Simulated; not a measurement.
System: BaZnAsF, space group P4/nmm, 8 atoms in the cell, relaxed with r2SCAN; a = 4.235 Å, c = 9.557 Å (tetragonal axes). Run without spin-orbit coupling: PBE, built-in PAW set, 6×6×4 k mesh, 420 eV cutoff, Fermi-Dirac smearing of 0.02 eV. Run with it: PBE, built-in PAW set, 6×6×4 k mesh, 420 eV cutoff, Fermi-Dirac smearing of 0.02 eV. Neither carries moments.

Without spin-orbit coupling the direct gaps are 0.26 eV at Γ and 0.36 eV at Z.

**What does spin-orbit coupling change near the gap?**

Without it a twofold level lies 0.651 eV above a single one. The coupling mixes them into three pairs, the lower two 0.180 and 0.777 eV under the top one. The vertical gap goes from 0.26 to 0.16 eV at Γ and from 0.36 to 0.26 eV at Z. The smallest gap over all k points computed narrows from 0.26 eV (valence top at Γ, conduction bottom at Γ) to 0.16 eV.

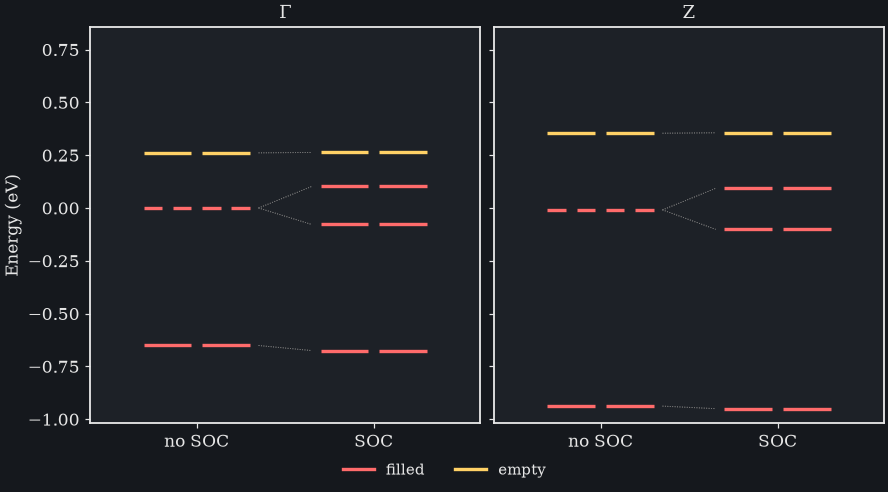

Levels at Γ and Z, each bar one state with spin counted. Zero is the valence top without spin-orbit coupling, and the two sets are aligned on the mean of the six top valence states at Γ.

LDA, GGA and most meta-GGA functionals understate gaps. The cell comes from a database of computed structures, and whether it is the stable form of this composition wasn't checked.

Run times: of two timed runs behind this (inputs of 8 atoms), the shorter needed 8.3 s of wall time and the longer 56 s, on 4 threads of Intel Xeon Platinum 8488C (Sapphire Rapids). Of these: PBE band structure, 8.3 s. Launch command: `dft run input.yaml --threads 4 --pin off --max-ram 7372MiB --backend cpu --events-out ev --progress --plain --runs-dir out`. The hosts were shared with other jobs. The program was a development build.
